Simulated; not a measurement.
## Electronic structure of YbSb in real space

The calculation's input:

```
crystal:
  lattice:
    - [0.0, 2.961, 2.961]
    - [2.961, 0.0, 2.961]
    - [2.961, 2.961, 0.0]
  atoms:
    - { symbol: Yb, position: [0.0, 0.0, 0.0], spin: 2.5 }
    - { symbol: Sb, position: [0.5, 0.5, 0.5] }
hamiltonian:
  xc: pbe
  pseudopotentials: { kind: paw }
magnetization:
  spin_polarized: true
kpoints:
  mp_grid: { grid: [8, 8, 8] }
scf:
  occupations: { method: fermi_dirac, width: 0.05 }
output:
  forces: true
  stress: true
  eigenvalues: true
  write_density: true
  write_potential: true
  elf: true
  volumetric_format: npy
```

Run with:

```sh
dft run input.yaml --threads 2 --pin off --max-ram 5120MiB --backend cpu --events-out ev --progress --plain --runs-dir out
```

Below, planes, directions and counts refer to the conventional cell (a = 5.92 Å, b = 5.92 Å, c = 5.92 Å, α = 90.00°, β = 90.00°, γ = 90.00°).

Space group Fm-3m; computed pressure about 9 GPa in this cell; no Hubbard U on the f states and no spin–orbit coupling; the program warned that a starting moment wasn't kept; spin-polarised, but the moments vanished.

All numbers below come from an electronic-structure code, Kohn-Sham DFT of a periodic cell, PBE, built-in PAW.

In a PAW calculation such maps are meaningful between the atoms, not at the nuclei.

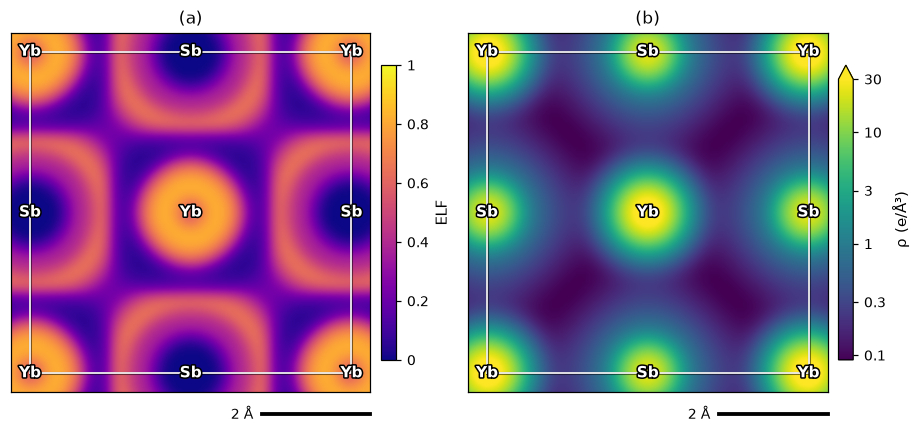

Figure 1. (a) ELF; (b) valence pseudo-density on the (100) plane of the conventional cell.

> Read the bonding off the picture.

The section cuts through Yb and Sb sites. Yb–Sb (2.96 Å): the density is about 0.26 e/Å³ at the midpoint; the ELF peaks at about 0.55 in the valence shell of Sb, 1.3 Å from its nucleus, and is about 0.40 at the midpoint. Between the atoms the lowest density in this plane is 0.09 e/Å³. The features right at Yb lie inside the PAW spheres, where the map follows smoothed inner orbitals and isn't to be read closely.

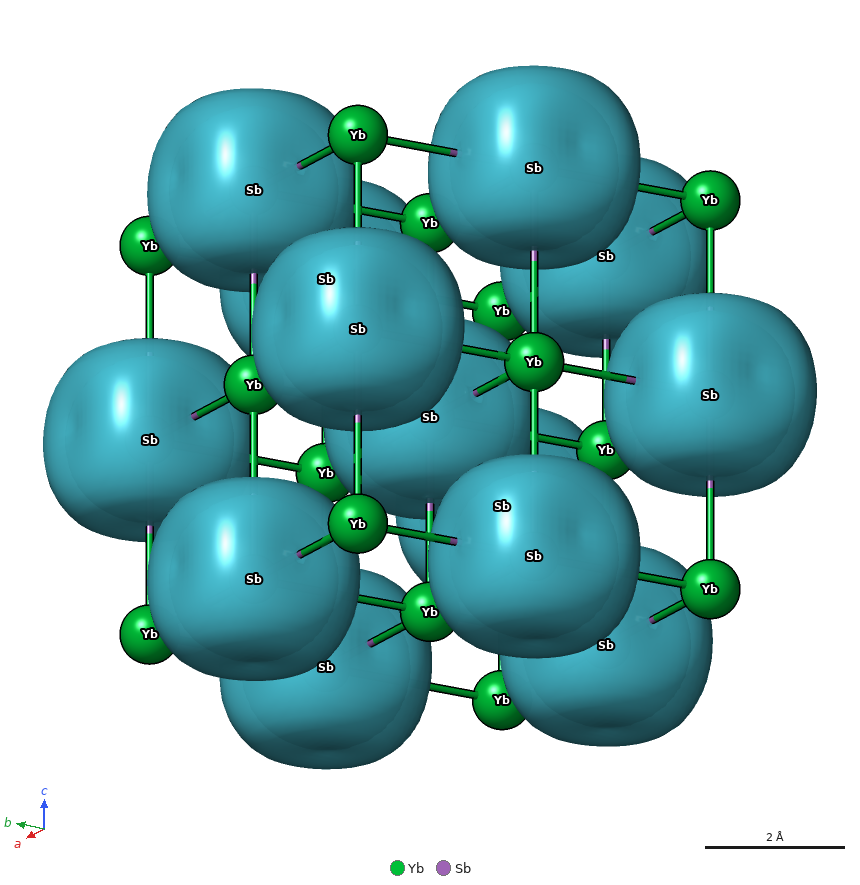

Figure 2. Isosurface of the ELF at 0.55 (cyan), seen at an oblique angle. Only the valence region is drawn (cores and ρ < 0.01 e/Å³ removed). Sticks mark near contacts.

> Identify the bonds, lone pairs and shells in this picture.

The surface consists of four regions wrapped around Sb (the valence shell of each), counted in one cell of 8 atoms. Regions shared between cells count once.

> Does the calculation make it a metal, or give it a gap?

It is metallic or semimetallic at this level of theory: no gap opens.

Run time: the PBE single point behind this (2 atoms in its input) took 2.6 s of wall time on 2 threads of Intel Xeon 6975P-C (Granite Rapids), with a peak memory of 0.45 GiB. The host was shared, so the time is rough. The program was a development build.
